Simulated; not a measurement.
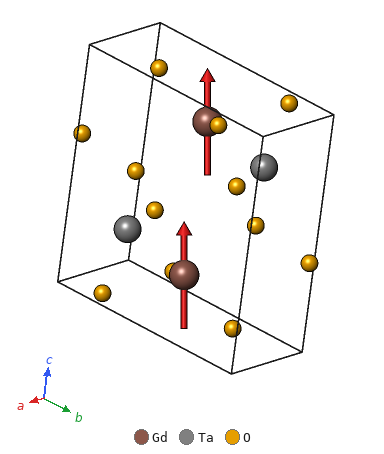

View slightly off an axis, drawn as a spheres-only model. One cell (the run's own, in a reduced setting) is outlined, and atoms on its boundary appear in each equivalent place. Arrows are the site magnetic moments above 0.25 μB (those induced on non-metal atoms are left out); longer means larger, and red and blue are up and down (without spin-orbit coupling the axis itself is arbitrary).

This is the state reached for GdTaO$_{4}$. Electronic-structure method: DFT PBE, scalar-relativistic, plane waves, PAW. Parameters: plane waves up to 420 eV, k-points about 0.27 Å⁻¹ apart, Gaussian smearing of 0.02 eV, collinear spins.

Characterise the magnetic order.

Answer. Ferromagnetic (within this cell). Site moments: 2 Gd +6.8 μB. The net spin moment of the whole cell is 14.0 μB, including what lies between the atoms and on sites without an arrow.

Origin of the cell: a structure listed in the Materials Project. Earlier steps of the study may have refined or changed the cell and positions. It went into a calculation with the program.

A run of the calculation behind this (12 atoms in its input, 2 SCF iterations) took 31 s (wall time) on 4 threads of Arm Neoverse V1, with a peak memory of 1.3 GiB. The host was shared, so the time is rough. The program was a development build.
